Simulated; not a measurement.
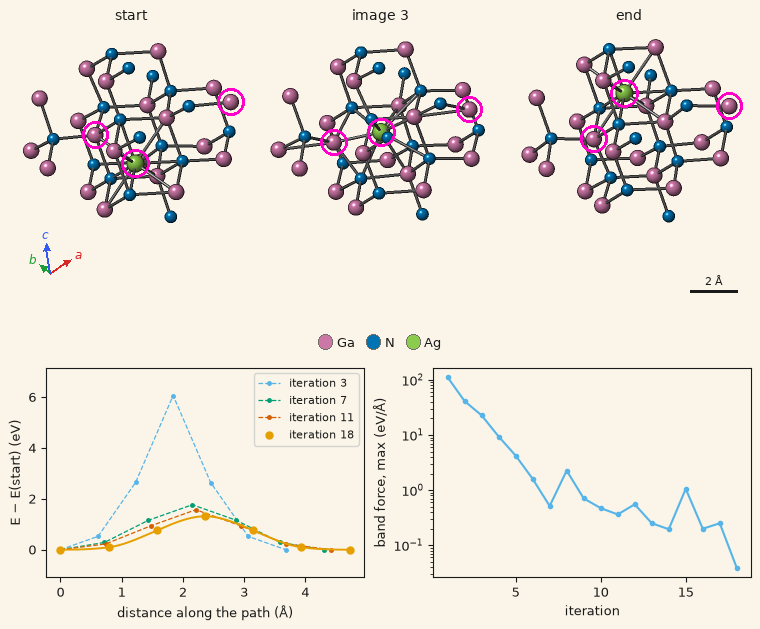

NEB run on a defect cell of composition Ga₈AgN₈ (cell charge +1) (17 atoms in the cell). Images are numbered from 0 (start) to 6 (end). The plot follows the band through its iterations. The picture is a ball-and-stick view of the atoms within 4.6 Å of the middle of the path, seen slightly off an axis. The atoms that move most are ringed. Bonds to atoms that aren't drawn are left out.

Theory: DFT PBE, scalar-relativistic, plane waves, PAW. Run with plane-wave cutoff 420 eV; k-point mesh 3 × 3 × 3; Gaussian smearing 0.02 eV; 5 movable images; climbing image.

**How did the profile develop, and is the result final?**

The run is converged, with reservations. The band converged in 18 iterations. The largest component of the band force went from 110 to 0.039 eV/Å. The climbing image converged on the top of the path. Its curvatures weren't checked. The first iteration put the highest image at 37.30 eV. The barrier is about 1.31 eV in both directions, with image 3 at the top; the ends have the same energy.

Limits of the set-up: the periodic images lie only 6.4 Å apart, so the values are limited by the cell's size; the cell is charged, on a uniform background, and energies carry no finite-size correction.

Cost: the PBE path search behind this (17 atoms in its input) took 23 min of wall time on 4 threads of Arm Neoverse V1, with a peak memory of 1.9 GiB. Command: `dft run input.yaml --threads 4 --pin off --max-ram 10240MiB --backend cpu --events-out ev --progress --plain --runs-dir out`. The host was shared, so the time is rough. The program was a development build.
